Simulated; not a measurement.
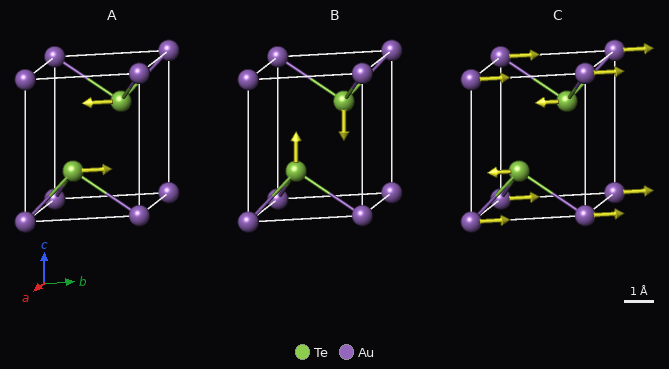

Modes of crystalline Te$_{2}$Au, space group P-3m1 (No. 164), at the zone centre (one member of each degenerate set). Displacements are drawn as yellow arrows; their common scale and sign are arbitrary. The picture is a ball-and-stick view of the cell of the calculation, seen slightly off an axis.

Computed with DFT LDA, scalar-relativistic, plane waves, PAW.

The frequencies depend somewhat on the k-mesh and the smearing.

Give the symmetry species and the selection rules of each.

A is E_g, Raman-active by symmetry (50 cm⁻¹). B is A₁g, Raman-active by symmetry (144 cm⁻¹). C is E_u, infrared-active by symmetry (132 cm⁻¹). The crystal has a centre of inversion, so no mode is both. In a metal the free carriers screen the infrared response.

Limits of the set-up: layers or molecules are held without a dispersion correction, so any spacing between them is unreliable.

The LDA phonon run behind this took 5.1 min of wall time on one thread of Arm Neoverse V2, with a peak memory of 2.1 GiB. The host was shared, so the time is rough. The program was a development build.
